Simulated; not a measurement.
```
In As
1.0
     4.31140    0.00000    0.00000
    -2.15570    3.73378    0.00000
     0.00000    0.00000    7.08879
In As
2 2
Cartesian
  0.0000 2.4892 0.0042
  2.1557 1.2446 3.5486
  0.0000 2.4892 2.6577
  2.1557 1.2446 6.2020
```

Space group P6₃mc; a structure from a database of computed crystals, not necessarily the ambient phase; computed pressure about 2 GPa in this cell.

All numbers below come from an electronic-structure code, Kohn-Sham DFT of a periodic cell, HF, built-in PAW.

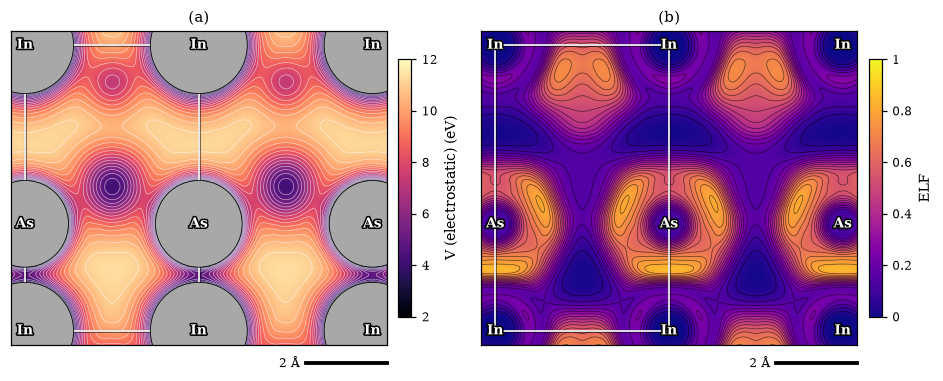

InAs. (a) electrostatic potential energy of an electron; (b) electron localisation function on the (100) plane of the conventional cell. Grey discs cover the atomic cores in the potential map.

> Describe what can be read from this map.

Atoms in the plane: In and As.
In–As (2.65 Å): the ELF peaks at about 0.85 between the atoms, as expected for a covalent bond.
Outside the cores the potential energy rises away from the atoms and is highest about 2.5 Å from the nearest atoms; its zero is arbitrary.

The HF band structure behind this (4 atoms in its input) took 4.6 min of wall time on 2 threads of Arm Neoverse V1, with a peak memory of 1.1 GiB. Command: `dft run input.yaml --threads 2 --pin off --max-ram 5632MiB --backend cpu --events-out ev --progress --plain --runs-dir out`. The host was shared, and the program was a development build.
